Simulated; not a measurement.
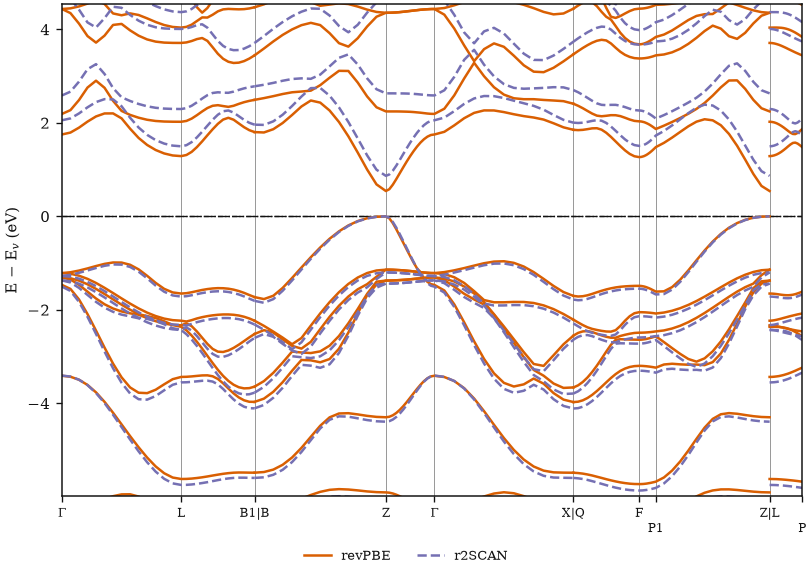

Band structures of InSe, space group R3m, 4 atoms in the primitive cell (a = 4.000 Å, c = 25.320 Å (hexagonal axes)), by two methods on the same cell. Each is counted from its own valence-band top.

What changes from one method to the other?

revPBE gives a gap of 0.54 eV along the path and r2SCAN gives a gap of 0.87 eV along the path. Over the top 3 filled bands the two differ by 0.07 eV on average.

Settings. revPBE: built-in PAW, no spin polarisation, no spin-orbit coupling, 8×8×8 k mesh, 420 eV cutoff, Fermi-Dirac smearing of 0.05 eV. r2SCAN: built-in PAW, no spin polarisation, no spin-orbit coupling, 8×8×8 k mesh, 500 eV cutoff, Fermi-Dirac smearing of 0.05 eV.

In reduced coordinates of the cell that was run, L is (0.5, 0, 0), B1 is (0.5, 0.179, −0.179), B is (0.821, 0.5, 0.179), Z is (0.5, 0.5, 0.5), X is (0.34, 0, −0.34), Q is (0.66, 0.34, 0), F is (0.5, 0.5, 0), P1 is (0.66, 0.66, 0.179) and P is (0.821, 0.34, 0.34). The cell is at 4 GPa in revPBE and 1 GPa in r2SCAN. Spin-orbit coupling is left out, which matters for In and Se. The PAW data sets were made with another functional. LDA, GGA and most meta-GGA functionals understate gaps.

Wall times with 4 atoms in the input: r2SCAN band structure, 52 s on 2 threads of Arm Neoverse V2; revPBE band structure, 63 s on 2 threads of Intel Xeon at 2.5 GHz (Skylake/Cascade Lake). The times give a sense of scale, and aren't a controlled comparison. The hosts were shared, and the program was a development build.
